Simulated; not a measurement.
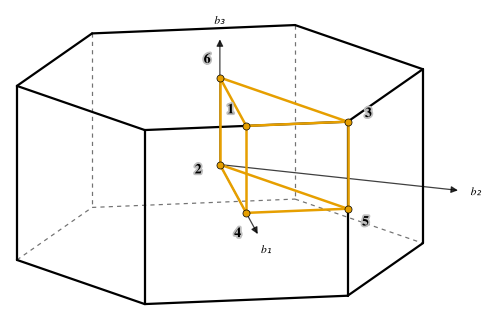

For InP, the input geometry of an electronic-structure calculation (not necessarily at equilibrium); the starting structure was generated, so it need not be a known form of this composition: the first Brillouin zone of a primitive hexagonal lattice (hP; extended symbol hP2) is drawn with its special points numbered. Geometry calculated from the standardised cell; symmetry tolerance 0.002 Å.

a = 3.853 Å, b = 3.853 Å, c = 6.553 Å, α = 90.00°, β = 90.00°, γ = 120.00°.

Labels and path follow the convention of Hinuma et al. (2017), as computed by seekpath; the arrows show the directions of the reciprocal primitive vectors b₁, b₂, b₃, in which coordinates are given.

Q: Which special point is each number?

A:
| no. | label | coordinates |
| --- | --- | --- |
| 1 | L | (1/2, 0, 1/2) |
| 2 | Γ | (0, 0, 0) |
| 3 | H | (1/3, 1/3, 1/2) |
| 4 | M | (1/2, 0, 0) |
| 5 | K | (1/3, 1/3, 0) |
| 6 | A | (0, 0, 1/2) |

Run time: the HSE06 single point behind this (4 atoms in its input) took 29 s on 4 threads of AMD EPYC 7R43 (Zen 3), with a peak memory of 1.3 GiB. The host was shared with other jobs. The program was a development build.
